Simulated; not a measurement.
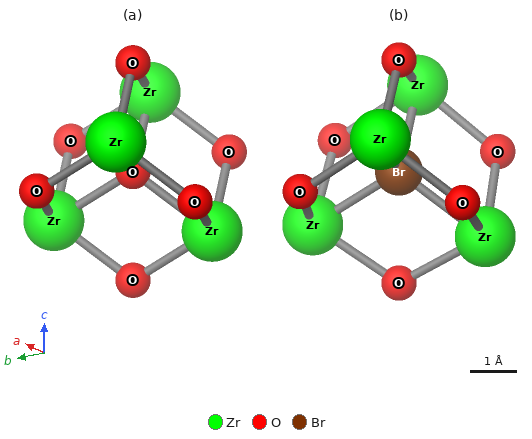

Left: perfect ZrO$_{2}$. Right: the same region with one point defect, after relaxing the atoms in a supercell of 24 sites. Style: ball-and-stick. Shown: the atoms within 3.3 Å of one point, from a free direction.

The calculation used DFT, PBE, plane-wave PAW, default files, scalar-relativistic. Settings: plane-wave cutoff 420 eV; k-point mesh 3 × 3 × 3; occupations fermi dirac; smearing width 0.01 eV; collinear spin. The axes drawn are those of the host's conventional cell.

> What kind of defect was made?

An oxygen atom is replaced by bromine.

The charge state of the cell is 0.

> What does the relaxation do around it?

In the host the O atom has 4 Zr at 2.20 Å, 6 O at 2.54 Å; the Br atom ends with 4 Zr at 2.39 Å, 6 O at 2.60 Å. Of the host's atoms, a zirconium atom moves furthest from its site, by 0.20 Å. The cell's net moment is 0.63 μB. Relaxing the atoms from the host's sites lowers the energy by 4.10 eV.

Limits of the set-up: the periodic images lie only 7.2 Å apart, so the values are limited by the cell's size.

The run behind this (24 atoms in its input) took 2.6 min of wall time on one thread of Arm Neoverse V1. The command was `dft run input.yaml --threads 1 --pin off --max-ram 3072MiB --backend cpu --events-out ev --progress --plain --runs-dir out`. The machine was shared, so the time is rough. The program was a development build.
